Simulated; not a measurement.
Input of the run:

```
crystal:
  lattice:
    - [2.8580744589, 1.6501100582, 3.3904507554]
    - [-2.8580744589, 1.6501100582, 3.3904507554]
    - [0.0, -3.3002201164, 3.3904507554]
  atoms:
    - { symbol: Rb, position: [0.514670876, 0.514670876, 0.514670876] }
    - { symbol: "N", position: [0.963833396, 0.963833396, 0.963833396] }
    - { symbol: O, position: [0.0906381485, 0.7073204311, 0.0906381485] }
    - { symbol: O, position: [0.7073204311, 0.0906381485, 0.0906381485] }
    - { symbol: O, position: [0.0906381485, 0.0906381485, 0.7073204311] }
basis:
  ecutwfc: 420
kpoints:
  mp_grid: { grid: [6, 6, 6] }
  band_path:
    path:
      - [[0.0, 0.0, 0.0], [0.5, 0.5, 0.5], [0.67541968, 0.32458032, 0.5]]
      - [[0.5, -0.32458032, 0.32458032], [0.5, 0.0, 0.0], [0.0, 0.0, 0.0], [0.41229016, -0.41229016, 0.0]]
      - [[0.58770984, 0.0, 0.41229016], [0.5, 0.0, 0.5], [0.0, 0.0, 0.0]]
    npoints: 14
hamiltonian:
  xc: pbe
scf:
  occupations: { method: gaussian, width: 0.02 }
  n_extra_bands: 12
output:
  forces: true
  stress: true
  eigenvalues: true
  populations: true
  dos: { projected: true, de: 0.02, nscf_kmesh: { grid: [9, 9, 9] } }
  bader: true
  write_density: true
  write_potential: true
  elf: true
  volumetric_format: npy
```

Run as:
```bash
dft run input.yaml --threads 1 --pin off --max-ram 2560MiB --backend cpu --events-out ev --progress --plain --runs-dir out
```

Predict the main features of the band structure and density of states. The path is Γ–T–H2|H0–L–Γ–S0|S2–F–Γ.

A wide-gap semiconductor or insulator. The gap along this path is 3.12 eV and direct: both edges lie at T. The top valence level at T is a single band, not degenerate (spin aside). The top valence band spans 0.3 eV and the lowest conduction band 0.5 eV. The direct gaps are 3.65 eV at Γ, 3.64 eV at F and 3.79 eV at L.

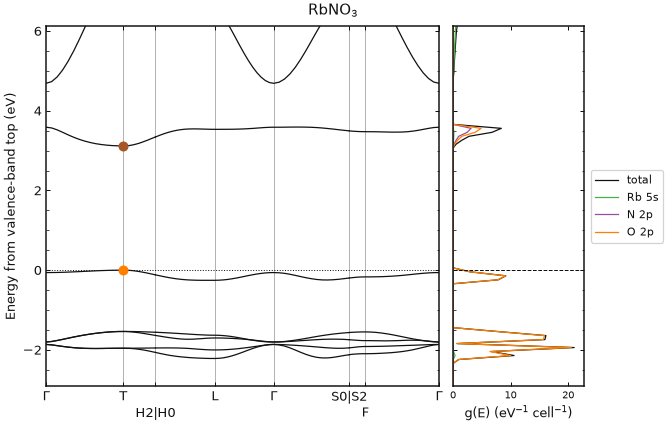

Band structure and density of states. Energies are counted from the top of the valence band. The partial curves are projected on Löwdin-orthogonalised atomic shells.

The PBE single point behind this (5 atoms in its input) took 32 s of wall time on one thread of AMD EPYC 9R45 (Zen 5), with a peak memory of 0.56 GiB. The host was shared, so the time is rough. The program was a development build.
